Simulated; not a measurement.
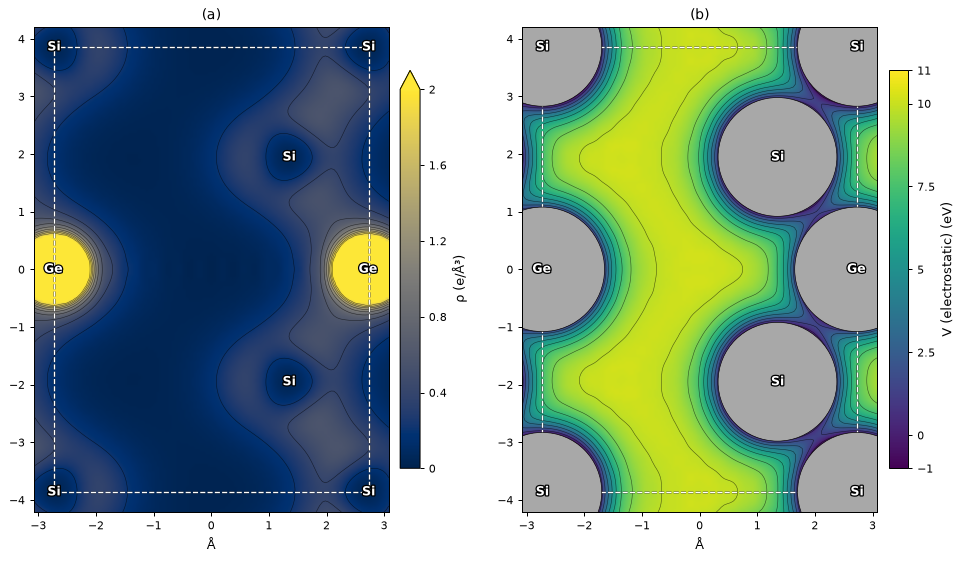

Figure. Si$_{7}$Ge. (a) valence pseudo-density; (b) electrostatic potential (local pseudopotential plus Hartree) felt by an electron on the (011) plane of the conventional cell. Grey discs cover the atomic cores in the potential map.

Space group P-43m; a cell that goes back to a database of computed crystals (as listed there, or changed since), not necessarily the ambient phase.

The calculation used DFT PBEsol, scalar-relativistic, plane waves, PAW.

The density is the valence pseudo-density of a PAW calculation; it isn't the true density close to the nuclei.

Interpret the plot.

- The section cuts through Si and Ge sites.
- Si–Si (2.36 Å): ρ is about 0.56 e/Å³ halfway.
- Si–Ge (2.39 Å): ρ at the midpoint is about 0.54 e/Å³.
- Between the atoms the lowest density in this plane is 0.01 e/Å³.
- Outside the cores the potential energy rises away from the atoms and is highest about 2.3 Å from the nearest atoms; its zero is arbitrary.

Time and hardware: a run of the PBEsol cell relaxation behind this (8 atoms in its input) took 19 s of wall time on 4 threads of Arm Neoverse V1, with a peak memory of 0.52 GiB. The host was shared, and the program was a development build.
